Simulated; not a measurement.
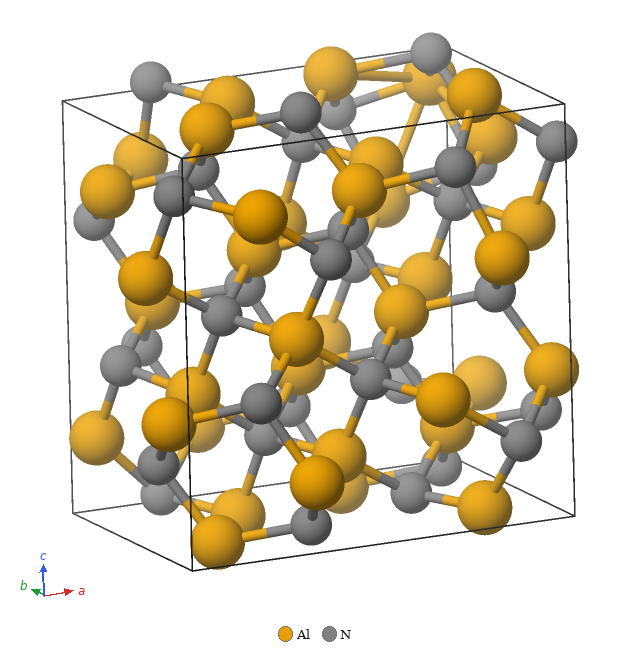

The image is a ball-and-stick drawing of a crystal, viewed slightly off an axis. The frame is the simulation cell; atoms at its boundary are shown with their periodic copies. Cell: a = 8.023 Å, b = 8.023 Å, c = 8.023 Å, α = 85.02°, β = 85.02°, γ = 85.02°.

It has the composition Al₂₅N₂₄. The symmetry is that of R3 (No. 146), on a rhombohedral (trigonal R) lattice. Counting shared atoms by their share gives 25 Al, 24 N, or 49 atoms. Counting contacts within bonding distance, the coordination numbers are Al 4 to 12 (mean 4.6) and N 4 to 5 (mean 4.2).

The initial geometry was a structure listed in the Materials Project, repeated into a supercell with a point defect put in. The atoms were relaxed in a fixed cell with DFT PBE, scalar-relativistic, plane waves, PAW.

A run of the PBE relaxation behind this (49 atoms in its input) needed 35 s of wall time on 4 threads of Arm Neoverse V2, with a peak memory of 0.99 GiB. The host was shared, and the program was a development build.
